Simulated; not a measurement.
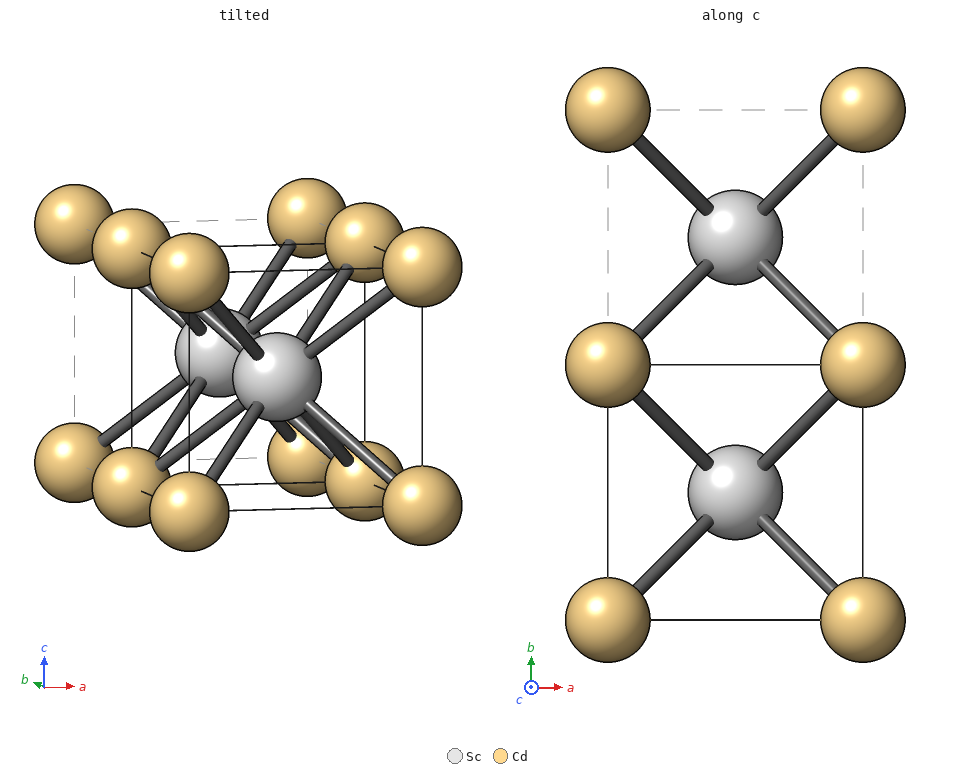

Drawn in the ball-and-stick manner and seen slightly off an axis and along the c axis. Shown are 1×2×1 repeats of the conventional unit cell, one of them outlined in solid lines. Cell: a = 3.526 Å, b = 3.526 Å, c = 3.526 Å, α = 90.00°, β = 90.00°, γ = 90.00°.

Explain the picture.

Formula: ScCd. The symmetry is that of Pm-3m (No. 221), on a primitive cubic lattice. The prototype is caesium chloride (CsCl, B2) type. With Z = 1, the cell contains 1 Sc, 1 Cd. Each Sc atom is coordinated by eight Cd in a cubic arrangement at about 3.1 Å. The Cd atoms are each bonded to eight Sc in a cubic arrangement at about 3.1 Å. The bonds build a three-dimensional framework.

Starting structure: a structure listed in the Materials Project. Earlier steps of the study may have refined or changed the cell and positions. The program was used for an electronic-structure calculation on it.

Run time: the RPBE+D4 single point behind this (2 atoms in its input) took 3.7 s on one thread (processor not recorded). Launch command: `dft run input.yaml --threads 1 --pin off --max-ram 1331MiB --backend cpu --events-out ev --progress --plain --runs-dir out`. The program was a development build.
